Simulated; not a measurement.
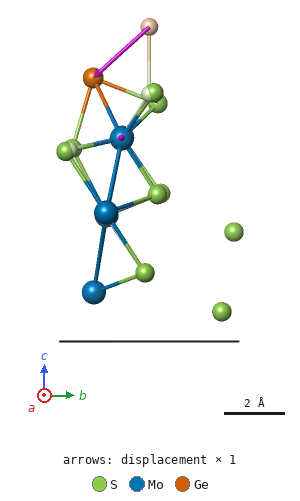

This is a constrained relaxation of a slab of composition GeMo₆S₁₂ (cut from the R-3m phase). The starting structure is drawn faded, the final one solid; purple arrows show the displacements, at their true length.

The picture is a ball-and-stick view of the cell of the calculation, outlined in the plane, without the vacuum (origin shifted), seen along the a axis.

Case: Ge put at a top S site. The slab is the (1 0 1) face of MoS2 with Ge on it. 8 atoms are held fixed.

Method: DFT PBE+D3(BJ), scalar-relativistic, plane waves, PAW. Set-up: plane-wave cutoff 420 eV; k-point mesh 5 × 5 × 1; occupations gaussian; smearing width 0.1 eV; no spin polarisation; dipole correction; atoms relaxed in a fixed cell; force threshold 0.03 eV/Å; at most 70 steps.

Q: What happened in the run?

A: The largest move is that of the Ge atom, 2.55 Å at 48° to the normal (−c side). By element the largest moves are Ge 2.55 Å, S 0.43 Å, Mo 0.23 Å. The cell stays as it was. Near-neighbour distances that change, for instance: Ge–S 4.937 → 2.483 Å, Ge–Mo 4.148 → 2.818 Å, Ge–Mo 4.148 → 2.916 Å, Mo–Mo 3.133 → 2.696 Å. New near contacts form, among them: Ge–S (4.94 → 2.48 Å). Among the angles between lasting bonds that change: Mo–S–Ge 128.7° → 71.9°, Mo–S–Ge 128.7° → 74.9°, Mo–S–Mo 82.2° → 69.7°. Over 18 accepted moves (19 points after the start) the energy falls by 1.912 eV per cell of the calculation. The largest force component left free by the constraints goes from 1.3 to 0.019 eV/Å. The line search rejected the trial step at point 16 of the run, counted from 0.

Limits of the set-up: the periodic images lie only 6.2 Å apart, so the values are limited by the cell's size.

Timing: the PBE+D3(BJ) relaxation behind this (19 atoms in its input) needed 8.1 min of wall time on 4 threads of Intel Xeon 6975P-C (Granite Rapids), with a peak memory of 2.8 GiB. Launch command: `dft run input.yaml --threads 4 --pin off --max-ram 10240MiB --backend cpu --events-out ev --progress --plain --runs-dir out`. The host was shared, and the program was a development build.
